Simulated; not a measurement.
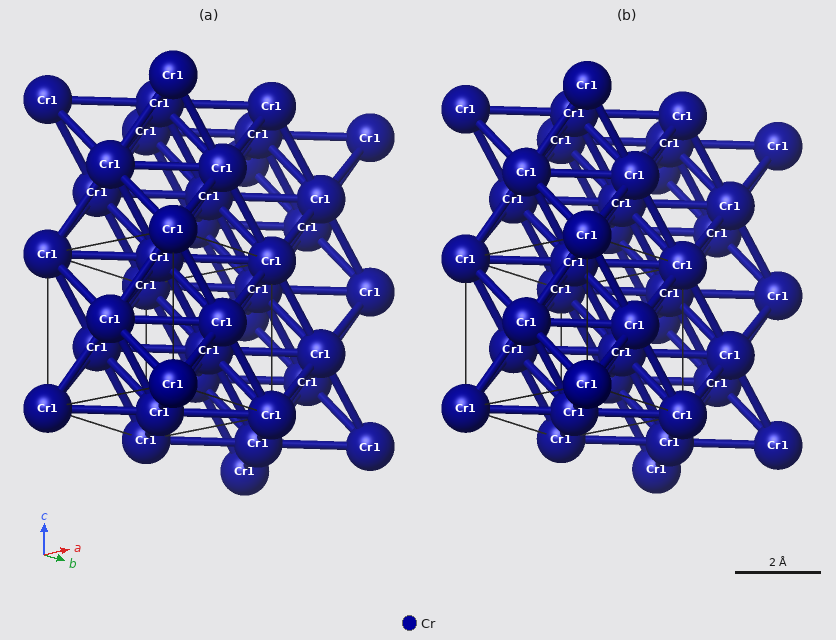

Left: a symmetric starting cell of Cr (made from another compound by putting Cr in place of Mo). Right: the same structure after one change, at the same scale. A ball-and-stick model of the conventional cell (4 times the calculation's cell), repeated 1 × 2 × 2 with one cell outlined, seen from a free direction. Lengths and directions refer to the drawn axes.

Method: DFT PBEsol, scalar-relativistic, plane waves, PAW. (plane-wave cutoff 420 eV; k-point mesh 20 × 20 × 20; occupations gaussian; smearing width 0.1 eV; no spin polarisation)

**Which change leads from the left to the right?**

All lengths are scaled by −3.2 % (volume −9.2 %), the atoms keeping their fractional coordinates. No relaxation follows. The starting cell wasn't computed here and needn't be at equilibrium, so the pressure needn't be due to the change alone.

**What does the change do?**

Some distances before and after: Cr–Cr 2.683 → 2.598 Å. The space group stays Fm-3m (No. 225). The pressure is −17.5 GPa (not all of it need come from the change, since the unchanged cell can be under pressure at this level too). All forces vanish by symmetry.

The PBEsol single point behind this took 1.9 s of wall time on one thread (processor not recorded). The command was `dft run input.yaml --threads 1 --pin off --max-ram 1331MiB --backend cpu --events-out ev --progress --plain --runs-dir out`. The program was a development build.
